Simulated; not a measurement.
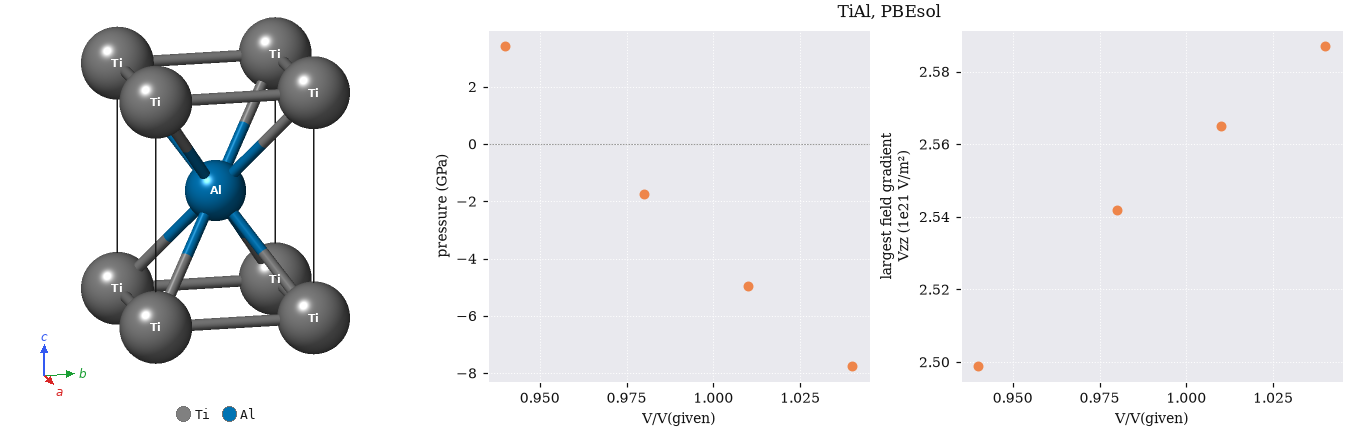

Plotted: pressure and largest field gradient Vzz against V/V(given) for TiAl, space group P4/mmm (No. 123). The conventional cell is drawn beside the plot.

Cell as given: a = 2.837 Å, b = 2.837 Å, c = 4.059 Å, α = 90.00°, β = 90.00°, γ = 90.00°; 2 atoms.

How it was computed, with an electronic-structure code: periodic Kohn-Sham DFT of a crystal at fixed atoms, scaled to the stated factor times the given cell; pressure positive in compression. Level: PBEsol.

```csv
setting,value
method,frozen-core PAW
relativity,scalar
k mesh,12×12×8
occupations,Fermi–Dirac
smearing width,0.05 eV
wave cutoff,420 eV
PAW set,soft_2
```

V(given) is 16.34 Å³/atom.

The point at V/V(given) 1.00 is left out of the plot. What does the calculation give there?

```json
{"V/V(given)": "1.00", "pressure (GPa)": "-3.9", "largest field gradient Vzz (1e21 V/m²)": "2.557"}
```

Caveats: PAW files made with PBE; no gap: field gradients move with the k mesh; shape and atomic fractions are frozen while scaling, which makes layered, chain and framework solids too stiff.

Timing: 5 timed runs behind this (inputs of 2 atoms) took 6 to 21 s of wall time each (median 6.7 s), on one thread of Arm Neoverse N1. Launch command: `dft run input.yaml --threads 1 --pin off --max-ram 3072MiB --backend cpu --events-out ev --progress --plain --runs-dir out`. The hosts were shared, and the program was a development build.
